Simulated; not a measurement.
**Run report: ZnSe, geometry relaxation (part 1 of 3)**

- system: ZnSe (slab, 16 atoms in the cell)
- method: DFT PBE+D3(BJ), scalar-relativistic, plane waves, PAW, no spin polarisation

The structure derives from an entry of the Crystallography Open Database. The input holds or restrains some coordinates. It belongs to a series of runs on one base structure; here: clean slab, lower planes held. Figures and captions count atoms from 1; the log counts them from 0 in places.

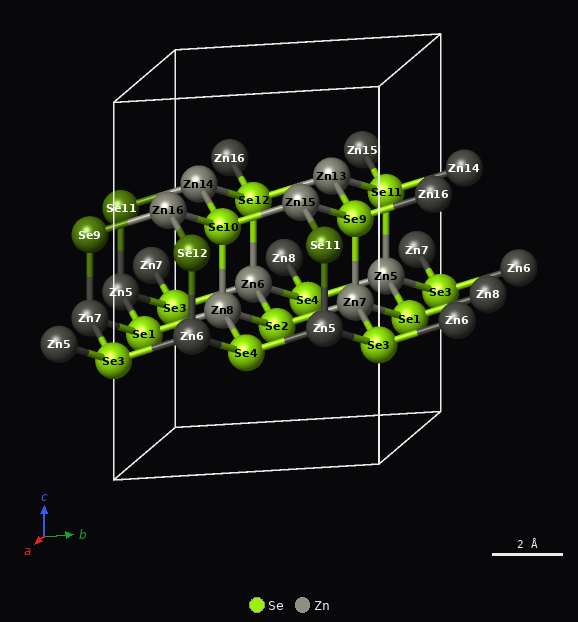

Figure 1. The starting structure (ball-and-stick view of the cell of the calculation, with the vacuum cut short, seen slightly off an axis; neighbours outside the cell are drawn fainter; atoms are numbered from 1 in the order of the input). An atom can appear more than once, as a periodic image. Near neighbours in the periodic cell (some may lie outside the picture): Se has 3 Zn at 2.45 Å; Zn has 4 Se at 2.45 Å; Se has 4 Zn at 2.45 Å; Zn has 3 Se at 2.45 Å.

Key numbers:

| quantity | value |
| --- | --- |
| outcome | converged under the restraints of the input |
| electrons treated | 224 |
| free energy | −70316.2146 eV |
| vacuum level above the Fermi level, top face | 4.42 eV |
| vacuum level above the Fermi level, bottom face | 5.47 eV |
| Fermi energy | −0.835 eV |
| gap on the k-point mesh | 1.31 eV |
| final volume | 1112.25 Å³ |
| vacuum level above the Fermi level (upper face) | 4.42 eV |
| largest force (length of the vector) at the end, held atoms and coordinates included | 0.258 eV/Å |
| hardware | 4 threads of Intel Xeon (Granite Rapids), 64 GiB of memory available, shared host |
| wall time | 49 s (CPU time 3 min) |
| peak memory | 1.8 GiB |

Input:
```yaml
crystal:
  lattice:
    - [7.9972834977, 0.0, 0.0]
    - [-3.9986417489, 6.9258506703, 0.0]
    - [0.0, 0.0, 20.0810966454]
  atoms:
    - { symbol: Se, position: [0.5, 0.0, 0.3983846172] }
    - { symbol: Se, position: [0.5, 0.5, 0.3983846172] }
    - { symbol: Se, position: [0.0, 0.0, 0.3983846172] }
    - { symbol: Se, position: [0.0, 0.5, 0.3983846172] }
    - { symbol: Zn, position: [0.1666666667, 0.8333333333, 0.4390307703] }
    - { symbol: Zn, position: [0.1666666667, 0.3333333333, 0.4390307703] }
    - { symbol: Zn, position: [0.6666666667, 0.8333333333, 0.4390307703] }
    - { symbol: Zn, position: [0.6666666667, 0.3333333333, 0.4390307703] }
    - { symbol: Se, position: [0.6666666667, 0.8333333333, 0.5609692297] }
    - { symbol: Se, position: [0.6666666667, 0.3333333333, 0.5609692297] }
    - { symbol: Se, position: [0.1666666667, 0.8333333333, 0.5609692297] }
    - { symbol: Se, position: [0.1666666667, 0.3333333333, 0.5609692297] }
    - { symbol: Zn, position: [0.3333333333, 0.6666666667, 0.6016153828] }
    - { symbol: Zn, position: [0.3333333333, 0.1666666667, 0.6016153828] }
    - { symbol: Zn, position: [0.8333333333, 0.6666666667, 0.6016153828] }
    - { symbol: Zn, position: [0.8333333333, 0.1666666667, 0.6016153828] }
basis:
  ecutwfc: 420
kpoints:
  mp_grid: { grid: [2, 2, 1] }
hamiltonian:
  xc: pbe
  dispersion: d3bj
scf:
  occupations: { method: gaussian, width: 0.05 }
output:
  forces: true
  eigenvalues: true
  write_density: true
  write_potential: true
  elf: true
  volumetric_format: npy
relax:
  adjacent_minimum: "off"
  f_tol: 0.03
  max_steps: 70
  constraints: [{ sites: [0, 1, 2, 3, 4, 5, 6, 7] }]
efield:
  axis: 3
  dipole_correction: true
  ramp_width: 0.04
```

Command:
```bash
dft run input.yaml --threads 4 --pin off --max-ram 10240MiB --backend cpu --events-out ev --progress --plain --runs-dir out
```

The program's output:
```
Engine: dft, x86_64-unknown-linux-gnu
Pseudopotentials: kind: paw
Pseudopotential: Se, paw, valence charge 16, recommended cutoff 420 eV (normal), Se.paw
Pseudopotential: Zn, paw, valence charge 12, recommended cutoff 420 eV (normal), Zn.paw
Functional definition: PBE
  parameter kappa = 0.804
  parameter beta = 0.06672455060314922
  exchange = pbe_x(kappa = kappa, mu = beta*pi^2/3)
  correlation = pbe_c(beta = beta)
Crystal: 16 atoms, lattice volume = 1112.252 Å³
Basis set: ecut = 420 eV, 21733 PW (Γ), exchange–correlation on 108×108×270 points (8 copies of the dense FFT grid, shifted against one another)
Bands: 135, of which v1, the nominal top of the filled ones, is band 112 counted from 1 (111 counted from 0)
Symmetry: 24 space group operations
Space group: P3m1 (ITA 156), of the structure as read, at distance tolerance 1.0e-4 Å
k-points: 2 of 4
Non-local potential: Se, projectors of the file, l = 0: 2, l = 1: 2, l = 2: 3, l = 3: 1
Non-local potential: Zn, projectors of the file, l = 0: 2, l = 1: 2, l = 2: 3, l = 3: 1
PAW form: soft (Blöchl's): semilocal exchange-correlation on the pseudo side does not see the compensation charge
PAW one-centre angular grid: Se, 590 points (default); XC on 64 Gauss nodes
PAW one-centre angular grid: Zn, 590 points (default); XC on 64 Gauss nodes
Initial density: superposition of atomic densities (neutral atoms: chi_scale 0, normalization atom), corrected by the library's trained network
Initial wavefunctions: pseudopotential atomic-orbital guess
Functional: x = pbe(κ = 0.804, μ = 0.2195149727645171), c = pbe(β = 0.06672455060314922)
SCF iter   1: F=—  HF=-70314.398411 eV  |F-HF|=—  |Δ(HF+E_count)|=         —  Δρ=1.97e-3  dr2=5.18e-1  ethr=1.77e-3  p=0.868 e·Å  D=1.41e-1 V/Å  ΔV_dip=-2.84 eV  dr2_dipole=2.02e-1  V_vac-E_F(+/−)=2.98/5.81 eV  ⟨swp⟩=7.5  Hψ=1138  notcnv=0  defer=13
efield: sawtooth ramp at fractional position 0.9800 (placed from the atoms, in the widest stretch of the axis that holds none; the zero of the levels goes with the place), width 0.0400; the density the first Hamiltonian is built on has a dipole p = 0.868 e·Å; the dipole correction subtracts the counter field D = 1.41e-1 V/Å, which shifts the + side's vacuum level by -2.84 eV against the − side's; the planar-averaged density in the ramp window peaks in size at 2.4e-5 e/Å³
preconditioner: auto → Resta (q_TF=auto, 2.089 Å⁻¹)  ε∞=2.7  [insulator: Δε(μ)=0.542 eV  Ē_g=10.130 eV  σ=0.050 eV  W_gap=1.00  n_scr=186 (ndim 8)  ℏωp=13.4 eV  f_vac=0.638  D(μ)=0.00/eV (n_scr^D=0)  ε∞_Penn≈2.7  vacuum switching on, ρ_ref=7.4e-3 e/Å³]
SCF iter   2: F=—  HF=-70314.430415 eV  |F-HF|=—  |Δ(HF+E_count)|=   3.20e-2  Δρ=3.31e-3  dr2=1.31e0  ethr=2.31e-4  p=1.188 e·Å  D=1.93e-1 V/Å  ΔV_dip=-3.88 eV  dr2_dipole=5.45e-1  V_vac-E_F(+/−)=2.22/6.10 eV  ⟨swp⟩=2.5  Hψ=354  notcnv=0  defer=38  recentre
preconditioner: auto → LDOS  [insulator: Δε(μ)=0.050 eV  Ē_g=9.906 eV  σ=0.050 eV  W_gap=0.51  n_scr=186 (ndim 8)  ℏωp=13.4 eV  f_vac=0.637  D(μ)=12.09/eV (n_scr^D=50)  ε∞_Penn≈2.8  β→1.0]
SCF iter   3: F=—  HF=-70314.342884 eV  |F-HF|=—  |Δ(HF+E_count)|=   8.75e-2  Δρ=1.06e-3  dr2=1.28e-1  ethr=2.31e-4  p=0.949 e·Å  D=1.54e-1 V/Å  ΔV_dip=-3.10 eV  dr2_dipole=4.58e-2  V_vac-E_F(+/−)=2.78/5.88 eV  ⟨swp⟩=2.5  Hψ=289  notcnv=0  defer=38
SCF iter   4: F=—  HF=-70314.322418 eV  |F-HF|=—  |Δ(HF+E_count)|=   2.05e-2  Δρ=4.68e-4  dr2=3.40e-3  ethr=5.70e-5  p=1.014 e·Å  D=1.65e-1 V/Å  ΔV_dip=-3.31 eV  dr2_dipole=9.11e-4  V_vac-E_F(+/−)=2.57/5.88 eV  ⟨swp⟩=2.0  Hψ=349  notcnv=0  defer=33
SCF iter   5: F=—  HF=-70314.321812 eV  |F-HF|=—  |Δ(HF+E_count)|=   6.05e-4  Δρ=1.49e-4  dr2=2.77e-4  ethr=1.52e-6  p=1.029 e·Å  D=1.67e-1 V/Å  ΔV_dip=-3.36 eV  dr2_dipole=1.73e-5  V_vac-E_F(+/−)=2.53/5.89 eV  ⟨swp⟩=2.0  Hψ=373  notcnv=0  defer=33
SCF iter   6: F=—  HF=-70314.321823 eV  |F-HF|=—  |Δ(HF+E_count)|=   1.04e-5  Δρ=5.60e-5  dr2=5.01e-5  ethr=1.23e-7  p=1.028 e·Å  D=1.67e-1 V/Å  ΔV_dip=-3.36 eV  dr2_dipole=6.19e-8  V_vac-E_F(+/−)=2.53/5.88 eV  ⟨swp⟩=2.5  Hψ=440  notcnv=0  defer=33
SCF iter   7: F=-70314.321838 eV  HF=-70314.321848 eV  |F-HF|=9.86e-6  |Δ(HF+E_count)|=   2.51e-5  Δρ=2.69e-5  dr2=1.33e-5  ethr=1.00e-8  p=1.029 e·Å  D=1.67e-1 V/Å  ΔV_dip=-3.36 eV  dr2_dipole=1.11e-7  V_vac-E_F(+/−)=2.52/5.88 eV  ⟨swp⟩=25.5  Hψ=3098  notcnv=0
SCF 1 converged in 7 iterations: F = -70314.321838 eV  dr2 = 1.33e-5
  greatest PAW one-centre occupation: 1.000 electrons in one spin orbital (limit 2), on the Se atom at site 11 (counted from 0), in its partial waves of l = 2
relax step   1: F+E_penalty+E_count = -70314.32183793 eV  Δ(F+E_penalty+E_count) = +0.000e0 eV  max|allowed force component| = 1.450e0 eV/Å  Δτ_max = 0.0000 Å  (7 SCF iters, dr2 threshold 2.25e-5 eV, accepted)
Initial density: handed on by an earlier stage of this run
Initial wavefunctions: those handed on with the density
iter 1 solved again at ethr=5.84e-5 eV; its pass at ethr=3.10e-3 eV (dr2=1.31e-1 eV) is discarded
SCF iter   1: F=—  HF=-70314.945222 eV  |F-HF|=—  |Δ(HF+E_count)|=         —  Δρ=2.19e-3  dr2=1.27e-1  ethr=5.84e-5  p=1.029 e·Å  D=1.67e-1 V/Å  ΔV_dip=-3.36 eV  dr2_dipole=1.26e-2  V_vac-E_F(+/−)=2.53/5.89 eV  ⟨swp⟩=1.5  Hψ=940  notcnv=0  defer=33
efield: sawtooth ramp at fractional position 0.9800 (handed on by an earlier solve), width 0.0400; the density the first Hamiltonian is built on has a dipole p = 1.029 e·Å; the dipole correction subtracts the counter field D = 1.67e-1 V/Å, which shifts the + side's vacuum level by -3.36 eV against the − side's; the planar-averaged density in the ramp window peaks in size at 2.8e-6 e/Å³
preconditioner: auto → Resta (q_TF=auto, 2.089 Å⁻¹)  ε∞=2.8  [insulator: Δε(μ)=0.225 eV  Ē_g=10.016 eV  σ=0.050 eV  W_gap=1.00  n_scr=186 (ndim 8)  ℏωp=13.4 eV  f_vac=0.641  D(μ)=0.10/eV (n_scr^D=0)  ε∞_Penn≈2.8  vacuum switching on, ρ_ref=7.3e-3 e/Å³]
SCF iter   2: F=—  HF=-70314.932167 eV  |F-HF|=—  |Δ(HF+E_count)|=   1.31e-2  Δρ=1.58e-3  dr2=1.65e-1  ethr=5.67e-5  p=1.103 e·Å  D=1.79e-1 V/Å  ΔV_dip=-3.60 eV  dr2_dipole=6.17e-2  V_vac-E_F(+/−)=2.40/6.01 eV  ⟨swp⟩=2.0  Hψ=333  notcnv=0  defer=33
preconditioner: auto → LDOS  [insulator: Δε(μ)=0.051 eV  Ē_g=10.010 eV  σ=0.050 eV  W_gap=0.52  n_scr=186 (ndim 8)  ℏωp=13.4 eV  f_vac=0.641  D(μ)=11.98/eV (n_scr^D=50)  ε∞_Penn≈2.8  β→1.0]
SCF iter   3: F=—  HF=-70314.918303 eV  |F-HF|=—  |Δ(HF+E_count)|=   1.39e-2  Δρ=6.50e-4  dr2=1.01e-2  ethr=5.67e-5  p=1.053 e·Å  D=1.71e-1 V/Å  ΔV_dip=-3.44 eV  dr2_dipole=8.00e-4  V_vac-E_F(+/−)=2.52/5.96 eV  ⟨swp⟩=2.0  Hψ=335  notcnv=0  defer=34
SCF iter   4: F=—  HF=-70314.919023 eV  |F-HF|=—  |Δ(HF+E_count)|=   7.20e-4  Δρ=2.89e-4  dr2=5.54e-3  ethr=4.51e-6  p=1.045 e·Å  D=1.70e-1 V/Å  ΔV_dip=-3.42 eV  dr2_dipole=7.72e-5  V_vac-E_F(+/−)=2.53/5.94 eV  ⟨swp⟩=2.0  Hψ=389  notcnv=0  defer=34
SCF iter   5: F=—  HF=-70314.917960 eV  |F-HF|=—  |Δ(HF+E_count)|=   1.06e-3  Δρ=9.67e-5  dr2=3.61e-4  ethr=2.47e-6  p=1.045 e·Å  D=1.70e-1 V/Å  ΔV_dip=-3.41 eV  dr2_dipole=1.39e-4  V_vac-E_F(+/−)=2.55/5.96 eV  ⟨swp⟩=2.0  Hψ=324  notcnv=0  defer=34
SCF iter   6: F=-70314.918009 eV  HF=-70314.918050 eV  |F-HF|=4.13e-5  |Δ(HF+E_count)|=   9.00e-5  Δρ=7.49e-5  dr2=4.14e-5  ethr=4.46e-8  p=1.039 e·Å  D=1.69e-1 V/Å  ΔV_dip=-3.39 eV  dr2_dipole=2.93e-6  V_vac-E_F(+/−)=2.56/5.96 eV  ⟨swp⟩=20.0  Hψ=2943  notcnv=0
SCF 2 converged in 6 iterations: F = -70314.918009 eV  dr2 = 4.14e-5
[... from here on the iterations of each SCF are left out, up to the last one ...]
relax step   2: F+E_penalty+E_count = -70314.91800899 eV  Δ(F+E_penalty+E_count) = -5.962e-1 eV  max|allowed force component| = 7.282e-1 eV/Å  Δτ_max = 0.0987 Å  (6 SCF iters, dr2 threshold 1.00e-4 eV, accepted)
efield: sawtooth ramp at fractional position 0.9800 (handed on by an earlier solve), width 0.0400; the density the first Hamiltonian is built on has a dipole p = 1.039 e·Å; the dipole correction subtracts the counter field D = 1.69e-1 V/Å, which shifts the + side's vacuum level by -3.39 eV against the − side's; the planar-averaged density in the ramp window peaks in size at 6.9e-6 e/Å³
preconditioner: auto → LDOS  [insulator: Δε(μ)=0.905 eV  Ē_g=10.058 eV  σ=0.050 eV  W_gap=0.54  n_scr=186 (ndim 8)  ℏωp=13.4 eV  f_vac=0.639  D(μ)=13.39/eV (n_scr^D=50)  ε∞_Penn≈2.8  β→1.0]
SCF 3 converged in 7 iterations: F = -70315.178870 eV  dr2 = 6.96e-6
relax step   3: F+E_penalty+E_count = -70315.17886990 eV  Δ(F+E_penalty+E_count) = -2.609e-1 eV  max|allowed force component| = 2.141e-1 eV/Å  Δτ_max = 0.1361 Å  (7 SCF iters, dr2 threshold 3.31e-5 eV, accepted)
efield: sawtooth ramp at fractional position 0.9800 (handed on by an earlier solve), width 0.0400; the density the first Hamiltonian is built on has a dipole p = 0.985 e·Å; the dipole correction subtracts the counter field D = 1.60e-1 V/Å, which shifts the + side's vacuum level by -3.22 eV against the − side's; the planar-averaged density in the ramp window peaks in size at 8.3e-6 e/Å³
preconditioner: auto → LDOS  [insulator: Δε(μ)=1.164 eV  Ē_g=10.139 eV  σ=0.050 eV  W_gap=0.51  n_scr=186 (ndim 8)  ℏωp=13.4 eV  f_vac=0.640  D(μ)=11.66/eV (n_scr^D=50)  ε∞_Penn≈2.7  β→1.0]
preconditioner: auto → Resta (q_TF=auto, 2.089 Å⁻¹)  ε∞=2.7  [insulator: Δε(μ)=0.447 eV  Ē_g=10.382 eV  σ=0.050 eV  W_gap=1.00  n_scr=186 (ndim 8)  ℏωp=13.4 eV  f_vac=0.640  D(μ)=0.00/eV (n_scr^D=0)  ε∞_Penn≈2.7  vacuum switching on, ρ_ref=7.8e-3 e/Å³  β→0.5]
SCF 4 converged in 9 iterations: F = -70315.230203 eV  dr2 = 2.23e-6
relax step   4: F+E_penalty+E_count = -70315.23020337 eV  Δ(F+E_penalty+E_count) = -5.133e-2 eV  max|allowed force component| = 3.866e-2 eV/Å  Δτ_max = 0.0957 Å  (9 SCF iters, dr2 threshold 3.97e-6 eV, accepted)
efield: sawtooth ramp at fractional position 0.9800 (handed on by an earlier solve), width 0.0400; the density the first Hamiltonian is built on has a dipole p = 0.903 e·Å; the dipole correction subtracts the counter field D = 1.47e-1 V/Å, which shifts the + side's vacuum level by -2.95 eV against the − side's; the planar-averaged density in the ramp window peaks in size at 1.5e-5 e/Å³
preconditioner: auto → LDOS  [metal: Δε(μ)=0.047 eV  Ē_g=10.233 eV  σ=0.050 eV  W_gap=0.48  n_scr=186 (ndim 8)  ℏωp=13.4 eV  f_vac=0.644  D(μ)=12.48/eV (n_scr^D=50)  β→1.0]
SCF 5 converged in 9 iterations: F = -70315.241505 eV  dr2 = 2.33e-8
relax step   5: F+E_penalty+E_count = -70315.24150497 eV  Δ(F+E_penalty+E_count) = -1.130e-2 eV  max|allowed force component| = 2.027e-2 eV/Å  Δτ_max = 0.0834 Å  (9 SCF iters, accepted)
efield: sawtooth ramp at fractional position 0.9800 (handed on by an earlier solve), width 0.0400; the density the first Hamiltonian is built on has a dipole p = 0.896 e·Å; the dipole correction subtracts the counter field D = 1.46e-1 V/Å, which shifts the + side's vacuum level by -2.93 eV against the − side's; the planar-averaged density in the ramp window peaks in size at 1.3e-5 e/Å³
preconditioner: auto → LDOS  [insulator: Δε(μ)=1.336 eV  Ē_g=10.274 eV  σ=0.050 eV  W_gap=0.57  n_scr=186 (ndim 8)  ℏωp=13.4 eV  f_vac=0.645  D(μ)=15.16/eV (n_scr^D=64)  ε∞_Penn≈2.7  β→1.0]
SCF 6 converged in 8 iterations: F = -70315.244209 eV  dr2 = 5.91e-8
relax step   6: F+E_penalty+E_count = -70315.24420887 eV  Δ(F+E_penalty+E_count) = -2.704e-3 eV  max|allowed force component| = 2.093e-2 eV/Å  Δτ_max = 0.0414 Å  (8 SCF iters, accepted)
efield: sawtooth ramp at fractional position 0.9800 (handed on by an earlier solve), width 0.0400; the density the first Hamiltonian is built on has a dipole p = 0.877 e·Å; the dipole correction subtracts the counter field D = 1.43e-1 V/Å, which shifts the + side's vacuum level by -2.87 eV against the − side's; the planar-averaged density in the ramp window peaks in size at 1.1e-5 e/Å³
preconditioner: auto → LDOS  [insulator: Δε(μ)=1.366 eV  Ē_g=10.322 eV  σ=0.050 eV  W_gap=0.59  n_scr=186 (ndim 8)  ℏωp=13.4 eV  f_vac=0.650  D(μ)=14.75/eV (n_scr^D=62)  ε∞_Penn≈2.7  β→1.0]
SCF 7 converged in 9 iterations: F = -70315.278328 eV  dr2 = 6.29e-8
relax step   7: F+E_penalty+E_count = -70315.27832783 eV  Δ(F+E_penalty+E_count) = -3.412e-2 eV  max|allowed force component| = 1.004e-1 eV/Å  Δτ_max = 0.1789 Å  (9 SCF iters, accepted)
efield: sawtooth ramp at fractional position 0.9800 (handed on by an earlier solve), width 0.0400; the density the first Hamiltonian is built on has a dipole p = 0.789 e·Å; the dipole correction subtracts the counter field D = 1.28e-1 V/Å, which shifts the + side's vacuum level by -2.58 eV against the − side's; the planar-averaged density in the ramp window peaks in size at 5.4e-6 e/Å³
preconditioner: auto → LDOS  [metal: Δε(μ)=0.042 eV  Ē_g=10.375 eV  σ=0.050 eV  W_gap=0.43  n_scr=186 (ndim 8)  ℏωp=13.4 eV  f_vac=0.653  D(μ)=13.04/eV (n_scr^D=50)  β→1.0]
SCF 8 converged in 7 iterations: F = -70315.467635 eV  dr2 = 1.69e-6
relax step   8: F+E_penalty+E_count = -70315.46763527 eV  Δ(F+E_penalty+E_count) = -1.893e-1 eV  max|allowed force component| = 3.293e-1 eV/Å  Δτ_max = 0.1973 Å  (7 SCF iters, dr2 threshold 1.01e-5 eV, accepted)
efield: sawtooth ramp at fractional position 0.9800 (handed on by an earlier solve), width 0.0400; the density the first Hamiltonian is built on has a dipole p = 0.697 e·Å; the dipole correction subtracts the counter field D = 1.13e-1 V/Å, which shifts the + side's vacuum level by -2.28 eV against the − side's; the planar-averaged density in the ramp window peaks in size at 3.6e-6 e/Å³
preconditioner: auto → Resta (q_TF=auto, 2.089 Å⁻¹)  ε∞=2.7  [insulator: Δε(μ)=0.204 eV  Ē_g=10.370 eV  σ=0.050 eV  W_gap=1.00  n_scr=186 (ndim 8)  ℏωp=13.4 eV  f_vac=0.653  D(μ)=0.25/eV (n_scr^D=0)  ε∞_Penn≈2.7  vacuum switching on, ρ_ref=7.8e-3 e/Å³]
SCF 9 converged in 6 iterations: F = -70315.893690 eV  dr2 = 1.82e-5
```
